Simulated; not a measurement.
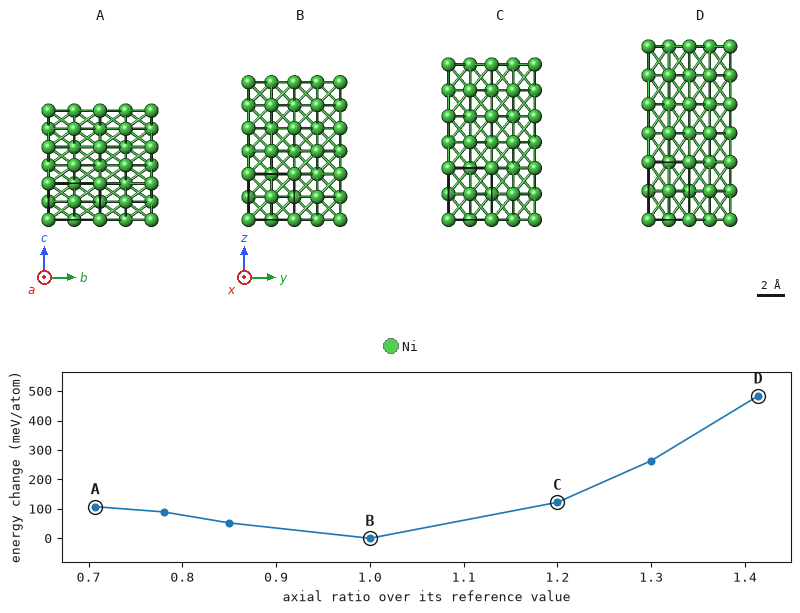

Solid Ni (Fm-3m): the ratio of the cell's length along z to its lengths across, counted as 1 for the reference, is changed at fixed volume (a tetragonal or Bain path), with the atoms kept at their fractional coordinates. x, y and z are the Cartesian axes of the input. The lettered frames are marked on the plot. Style: ball-and-stick. Shown: the conventional cell (4 times the calculation's cell), repeated 1 × 2 × 3 with one cell outlined, along the a axis. Lengths and directions refer to the drawn axes.

The calculation used an electronic-structure code, DFT PBEsol, scalar-relativistic, plane waves, PAW. Settings: plane-wave cutoff 420 eV; k-point mesh 32 × 32 × 32; occupations gaussian; smearing width 0.15 eV; collinear spin. Energies (free energies at the smearing named) are counted from the relaxed crystal.

Q: What does the scan show?

A: Of the computed points the lowest is at the relative ratio 1.00, 0 meV/atom. The distortion takes the space group from Fm-3m to I4/mmm, except for Im-3m at 0.707. At the relative ratio 1.414 the cell of the drawing goes a 3.463 → 3.085 Å, b 3.463 → 3.085 Å, c 3.463 → 4.363 Å.

The computed points:

```
axial ratio over its reference value  energy change (meV/atom)
                               0.707                       107
                               0.780                        90
                               0.850                        52
                               1.000                         0
                               1.200                       122
                               1.300                       263
                               1.414                       483
```

Timing: 7 of the runs behind this (PBEsol single point) took 19 to 58 s of wall time each (median 53 s), on one thread of Intel Xeon Platinum 8488C (Sapphire Rapids). Launch command: `dft run input.yaml --threads 1 --pin off --max-ram 2560MiB --backend cpu --events-out ev --progress --plain --runs-dir out`. The hosts were shared, so the times are rough. The program was a development build.
